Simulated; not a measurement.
# Single-point calculation, with input and output: ZrSiO₄

The run: single-point calculation of ZrSiO₄ (I4₁/amd, 12 atoms in the cell). Method and program: DFT, LDA, plane waves, PAW, PAW set soft_1, no spin polarisation.

The structure derives from an entry of the Crystallography Open Database. The run did not end well. Figures and captions count atoms from 1; the log counts them from 0 in places.

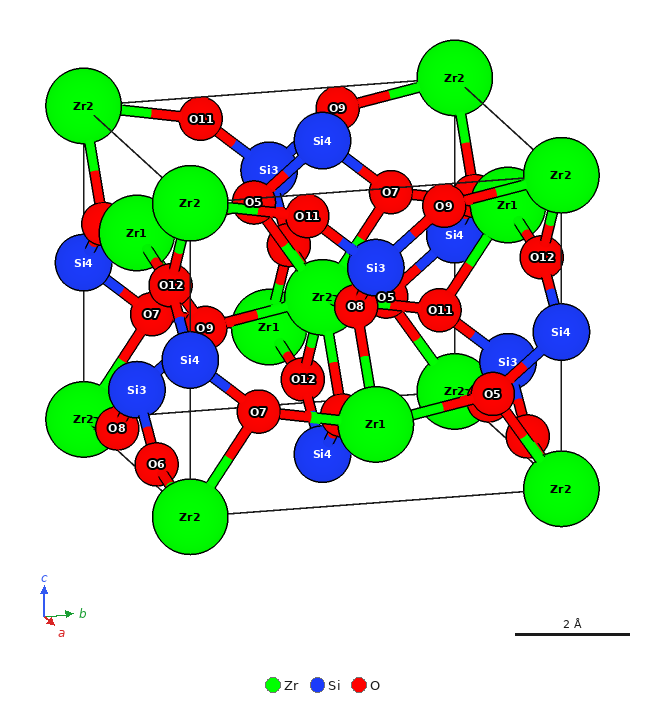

**Figure 1.** The input geometry (ball-and-stick view of the cell 2 times as large as that of the calculation, set on its symmetry axes, seen slightly off an axis; atoms are numbered from 1 in the order of the input).

The input
```yaml
crystal:
  lattice:
    - [-3.3878804764, 3.3878804764, 2.8505626329]
    - [3.3878804764, -3.3878804764, 2.8505626329]
    - [3.3878804764, 3.3878804764, -2.8505626329]
  atoms:
    - { symbol: Zr, position: [0.75, 0.25, 0.5] }
    - { symbol: Zr, position: [0.0, 0.0, 0.0] }
    - { symbol: Si, position: [0.25, 0.75, 0.5] }
    - { symbol: Si, position: [0.5, 0.5, 0.0] }
    - { symbol: O, position: [0.1344835507, 0.319091644, 0.8153919067] }
    - { symbol: O, position: [0.069091644, 0.7536997373, 0.6846080933] }
    - { symbol: O, position: [0.5036997373, 0.319091644, 0.1846080933] }
    - { symbol: O, position: [0.069091644, 0.3844835507, 0.3153919067] }
    - { symbol: O, position: [0.6155164493, 0.930908356, 0.6846080933] }
    - { symbol: O, position: [0.680908356, 0.8655164493, 0.1846080933] }
    - { symbol: O, position: [0.2463002627, 0.930908356, 0.3153919067] }
    - { symbol: O, position: [0.680908356, 0.4963002627, 0.8153919067] }
basis:
  ecutwfc: 520.0
kpoints:
  mp_grid: { grid: [6, 6, 6] }
hamiltonian:
  xc: lda
  pseudopotentials: { kind: paw, paw: { folder: soft_1 } }
scf:
  occupations: { method: gaussian, width: 0.05 }
  max_iter: 1
output:
  forces: true
  eigenvalues: true
  stress: true
```

Command:
```bash
dft run input.yaml --threads 4 --pin off --max-ram 8192MiB --backend cpu --events-out ev --progress --plain --runs-dir out
```

What the program printed
```
Warning: [file] the record states the generating functional pbe (its physics header spells it `PBE`), which answers neither for hamiltonian.xc's functional nor for the lda family's — results may be inconsistent (PPs are generated against a specific XC)
Warning: [file] the record states the generating functional pbe (its physics header spells it `PBE`), which answers neither for hamiltonian.xc's functional nor for the lda family's — results may be inconsistent (PPs are generated against a specific XC)
Warning: [file] the record states the generating functional pbe (its physics header spells it `PBE`), which answers neither for hamiltonian.xc's functional nor for the lda family's — results may be inconsistent (PPs are generated against a specific XC)
Engine: dft, aarch64-unknown-linux-gnu
Pseudopotentials: kind: paw
Pseudopotential: Zr, paw, valence charge 12, recommended cutoff 420 eV (normal), [file]
Pseudopotential: Si, paw, valence charge 4, recommended cutoff 420 eV (normal), [file]
Pseudopotential: O, paw, valence charge 6, recommended cutoff 420 eV (normal), [file]
Functional definition: SPW92
  exchange = slater_x
  correlation = pw_c
Crystal: 12 atoms, lattice volume = 130.872 Å³
Basis set: ecut = 520 eV, 3579 PW (Γ)
Bands: 52, of which v1, the nominal top of the filled ones, is band 40 counted from 1 (39 counted from 0)
Symmetry: 16 space group operations
Space group: I41/amd (ITA 141), of the structure as read, at distance tolerance 5.1e-5 Å
k-points: 30 of 216
Non-local potential: Zr, projectors of the file, l = 0: 3, l = 1: 2, l = 2: 2, l = 3: 1
Non-local potential: Si, projectors of the file, l = 0: 2, l = 1: 2, l = 2: 1
Non-local potential: O, projectors of the file, l = 0: 2, l = 1: 2, l = 2: 1
PAW form: soft (Blöchl's): semilocal exchange-correlation on the pseudo side does not see the compensation charge
PAW frozen core: Zr, regenerated for the run's functional, and the local potential with it (the file was generated under x = pbe(κ = 0.804, μ = 0.2195149727645171), c = pbe(β = 0.06672455060314922))
PAW frozen core: Si, regenerated for the run's functional, and the local potential with it (the file was generated under x = pbe(κ = 0.804, μ = 0.2195149727645171), c = pbe(β = 0.06672455060314922))
PAW frozen core: O, regenerated for the run's functional, and the local potential with it (the file was generated under x = pbe(κ = 0.804, μ = 0.2195149727645171), c = pbe(β = 0.06672455060314922))
PAW one-centre angular grid: Zr, 590 points (default); XC on 64 Gauss nodes
PAW one-centre angular grid: Si, 110 points (default); XC on 64 Gauss nodes
PAW one-centre angular grid: O, 110 points (default); XC on 64 Gauss nodes
Initial density: superposition of atomic densities (chi_scale 0.1, normalization cell, long waves kept (reshape's long-wave potential 0.01 eV rms))
Initial wavefunctions: pseudopotential atomic-orbital guess
Functional: x = slater, c = lda
SCF iter   1: F=—  HF=-13835.903312 eV  |F-HF|=—  |Δ(HF+E_count)|=         —  Δρ=7.97e-2  dr2=9.56e0  ethr=3.10e-3  ⟨swp⟩=7.0  Hψ=15601  notcnv=0
preconditioner: auto → Resta (q_TF=auto, 2.513 Å⁻¹)  ε∞=4.0  [insulator: Δε(μ)=4.220 eV  Ē_g=16.222 eV  σ=0.050 eV  W_gap=1.00  n_scr=34 (ndim 8)  ℏωp=28.3 eV  f_vac=0.000  D(μ)=0.00/eV (n_scr^D=0)  ε∞_Penn≈4.0]
Error: did not converge after 1 iterations: dr2 = 9.56e0 (threshold 1.00e-7), under the density mixer `msr1`, which `scf.mixing.algorithm: auto` chose by the deck's other keys (type `scf.mixing.algorithm: msr1` to keep it); raise `scf.max_iter`, which need not help a stalled SCF, or adjust the mixing (`scf.mixing`) or, under a smearing, its width (`scf.occupations.width`, in either direction: another width is another result); this SCF holds its density and magnetisation to the symmetry operations that it keeps, and cannot end on a state that breaks one of them: if the state sought breaks one, re-run with `crystal.symmetry.detect: false`, without `crystal.symmetry.time_reversal: true`, on a non-collinear deck whose state breaks time reversal, with `crystal.symmetry.time_reversal: false` beside it (there exact exchange or a DFT+U term alone can polarise the run; a magnetic state wants starting moments), where the deck allows it (that run may end on another state, and need not converge either) — the other mixer that `auto` picks from is left to try (`scf.mixing.algorithm: broyden`); it can need more iterations, either can converge an SCF that the other leaves open, and the two can end on different states; the input reference at `scf.mixing.algorithm` says more, and from which start to try it
```

What the run reported

| quantity | value |
| --- | --- |
| outcome | not converged |
| space group (tolerance 0.01 Å) | I4₁/amd (141) |
| hardware | 4 threads of Arm Neoverse V2, 24 GiB of memory available, shared host |
| wall time | 1.6 s (CPU time 6.1 s) |
| peak memory | 0.59 GiB |

What went wrong

A setting was made wrong on purpose: too few SCF iterations. The cap is below what the field needs. The run did not converge: “did not converge after 1 iterations: dr2 = 9.56e0 (threshold 1.00e-7), under the density mixer `msr1`, which `scf.mixing.algorithm: auto` chose by the deck's other keys (type `scf.mixing.algorithm: msr1` to keep it) …” Its last values are not results. Warnings of the run: the PAW datasets were made with another functional.
